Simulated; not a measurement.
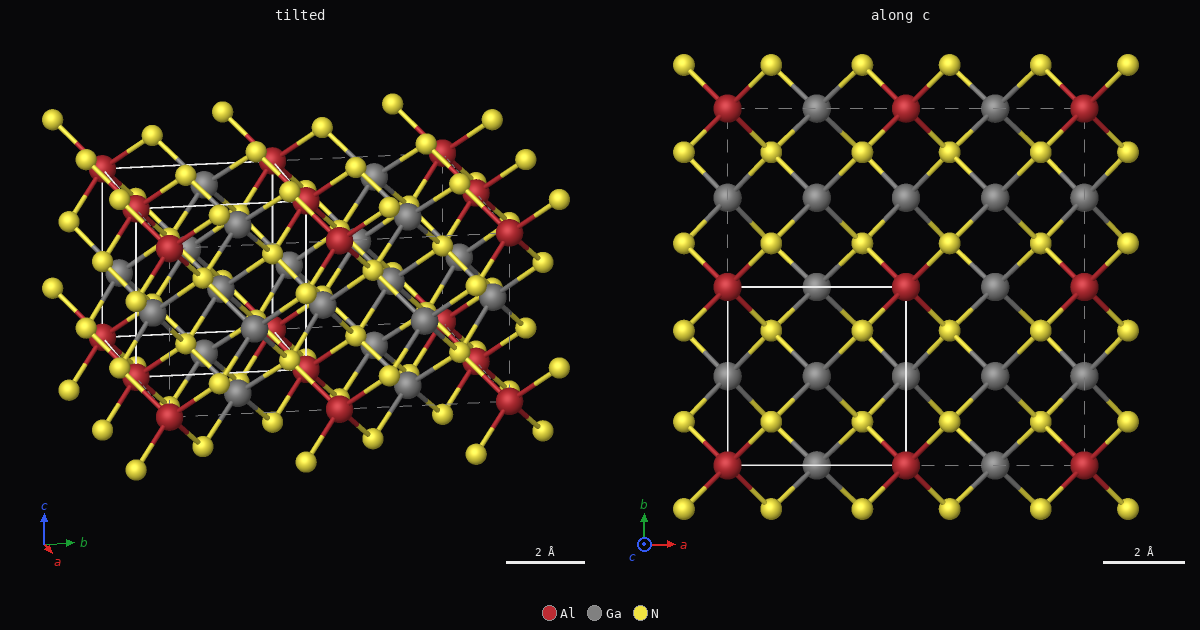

Crystal structure, ball-and-stick style, seen slightly off an axis and along the c axis. A 2×2×1 array of cells is drawn; the conventional unit cell has the solid edges. Some atoms of the next cells are drawn as well.

- The structure is one of AlGa3N4.
- The structure has P-43m (No. 215) symmetry and a primitive cubic lattice.
- In the cell are 1 Al, 3 Ga, 4 N, which makes 1 formula unit.
- Each Al has four N in a tetrahedral arrangement at about 1.9 Å. Each Ga has four N in a tetrahedral arrangement at about 1.9 Å. Around each N lie three Ga and one Al in a tetrahedral arrangement (about 1.9 Å to Ga, 1.9 Å to Al).
- The bonds build a three-dimensional framework.

The model was built from a structure listed in the Materials Project. Earlier steps of the study may have refined or changed the cell and positions. A calculation with the program used it as input.

Time and hardware: the r2SCAN+rVV10 single point behind this (8 atoms in its input) needed 6.7 s (wall time) on 4 threads of Arm Neoverse V2, with a peak memory of 0.63 GiB. The host was shared, and the program was a development build.
